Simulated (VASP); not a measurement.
# Geometry relaxation of MnO2 (part 5 of 5)

MnO2 (6 atoms in the cell); Kohn-Sham DFT of a periodic cell, PBE with D2, DFT+U, VASP PAW PBE potentials, gw (VASP 6.6.1); cutoff 680 eV, 9×7×5 k-mesh, fermi-dirac of 0.02 eV, collinear spins. The structure derives from a Materials Project entry. The run did not end well.

Geometry of the input (Å; fractional positions):
```
2.9042  0.0000  0.0000
0.0000  3.8448  0.0000
0.0000  0.0000  6.1643
Mn 0.5000  0.5000  0.3433
Mn 0.0000  0.0000  0.6567
O  0.5000  0.0000  0.8376
O  0.0000  0.5000  0.1624
O  0.5000  0.0000  0.4218
O  0.0000  0.5000  0.5782
```

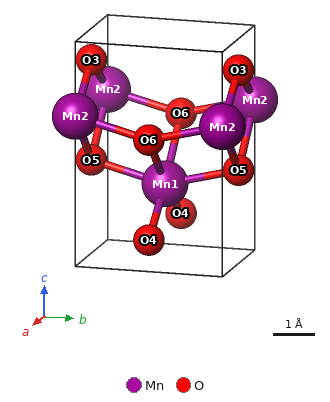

**Figure 1.** The geometry at step 12 of the log (ball-and-stick view of the cell of the calculation, seen slightly off an axis; atoms are numbered from 1 in the order of the input).

Trajectory as extended XYZ, continued
```
6
Lattice="2.8620 0.0000 0.0000 0.0000 3.8024 0.0000 0.0000 0.0000 5.8749" Properties=species:S:1:pos:R:3:forces:R:3 step=9 energy=-47.35650
Mn    1.4310    1.9012    1.9705    0.0000   0.0000  -0.2831
Mn    0.0000    0.0000    3.9045    0.0000   0.0000   0.2789
O     1.4310    0.0000    5.0187    0.0000   0.0000  -0.2281
O     0.0000    1.9012    0.8560    0.0000   0.0000   0.2307
O     1.4310    0.0000    2.4426    0.0000   0.0000   0.0591
O     0.0000    1.9012    3.4322    0.0000   0.0000  -0.0575
6
Lattice="2.8616 0.0000 0.0000 0.0000 3.8025 0.0000 0.0000 0.0000 5.8624" Properties=species:S:1:pos:R:3:forces:R:3 step=10 energy=-47.35785
Mn    1.4308    1.9013    1.9640    0.0000   0.0000  -0.2537
Mn    0.0000    0.0000    3.8985    0.0000   0.0000   0.2486
O     1.4308    0.0000    5.0112    0.0000   0.0000  -0.2044
O     0.0000    1.9013    0.8510    0.0000   0.0000   0.2082
O     1.4308    0.0000    2.4368    0.0000   0.0000   0.0566
O     0.0000    1.9013    3.4256    0.0000   0.0000  -0.0553
6
Lattice="2.8605 0.0000 0.0000 0.0000 3.8029 0.0000 0.0000 0.0000 5.8249" Properties=species:S:1:pos:R:3:forces:R:3 step=11 energy=-47.36086
Mn    1.4303    1.9014    1.9447    0.0000   0.0000  -0.1563
Mn    0.0000    0.0000    3.8803    0.0000   0.0000   0.1517
O     1.4303    0.0000    4.9887    0.0000   0.0000  -0.1318
O     0.0000    1.9014    0.8362    0.0000   0.0000   0.1348
O     1.4303    0.0000    2.4192    0.0000   0.0000   0.0397
O     0.0000    1.9014    3.4057    0.0000   0.0000  -0.0381
6
Lattice="2.8583 0.0000 0.0000 0.0000 3.8036 0.0000 0.0000 0.0000 5.7501" Properties=species:S:1:pos:R:3:forces:R:3 step=12 energy=-47.36197
Mn    1.4291    1.9018    1.9063    0.0000   0.0000   0.0250
Mn    0.0000    0.0000    3.8438    0.0000   0.0000  -0.0279
O     1.4291    0.0000    4.9433    0.0000   0.0000   0.0356
O     0.0000    1.9018    0.8067    0.0000   0.0000  -0.0327
O     1.4291    0.0000    2.3842    0.0000   0.0000   0.0039
O     0.0000    1.9018    3.3658    0.0000   0.0000  -0.0039
6
Lattice="2.8592 0.0000 0.0000 0.0000 3.8033 0.0000 0.0000 0.0000 5.7791" Properties=species:S:1:pos:R:3:forces:R:3 step=13 energy=-47.36238
Mn    1.4296    1.9017    1.9212    0.0000   0.0000  -0.0514
Mn    0.0000    0.0000    3.8579    0.0000   0.0000   0.0476
O     1.4296    0.0000    4.9608    0.0000   0.0000  -0.0205
O     0.0000    1.9017    0.8182    0.0000   0.0000   0.0232
O     1.4296    0.0000    2.3978    0.0000   0.0000   0.0182
O     0.0000    1.9017    3.3813    0.0000   0.0000  -0.0171
6
Lattice="2.8589 0.0000 0.0000 0.0000 3.8034 0.0000 0.0000 0.0000 5.7720" Properties=species:S:1:pos:R:3:forces:R:3 step=14 energy=-47.36239
Mn    1.4295    1.9017    1.9176    0.0000   0.0000  -0.0341
Mn    0.0000    0.0000    3.8545    0.0000   0.0000   0.0311
O     1.4295    0.0000    4.9565    0.0000   0.0000  -0.0074
O     0.0000    1.9017    0.8154    0.0000   0.0000   0.0099
O     1.4295    0.0000    2.3945    0.0000   0.0000   0.0151
O     0.0000    1.9017    3.3775    0.0000   0.0000  -0.0146
6
Lattice="2.8614 0.0000 0.0000 0.0000 3.8011 0.0000 0.0000 0.0000 5.7676" Properties=species:S:1:pos:R:3:forces:R:3 step=15 energy=-47.36322
Mn    1.4307    1.9006    1.9151    0.0000   0.0000  -0.0302
Mn    0.0000    0.0000    3.8526    0.0000   0.0000   0.0276
O     1.4307    0.0000    4.9538    0.0000   0.0000   0.0165
O     0.0000    1.9006    0.8138    0.0000   0.0000  -0.0146
O     1.4307    0.0000    2.3926    0.0000   0.0000   0.0039
O     0.0000    1.9006    3.3750    0.0000   0.0000  -0.0033
```

Timing: the PBE+D2+U cell relaxation behind this (6 atoms in its input) was stopped at its time limit after 55 min of wall time on one MPI rank of Intel Xeon 6975P-C (Granite Rapids). Launch command: `mpirun -np 1 vasp_std > vasp.out`. The host was shared, so the time is rough.
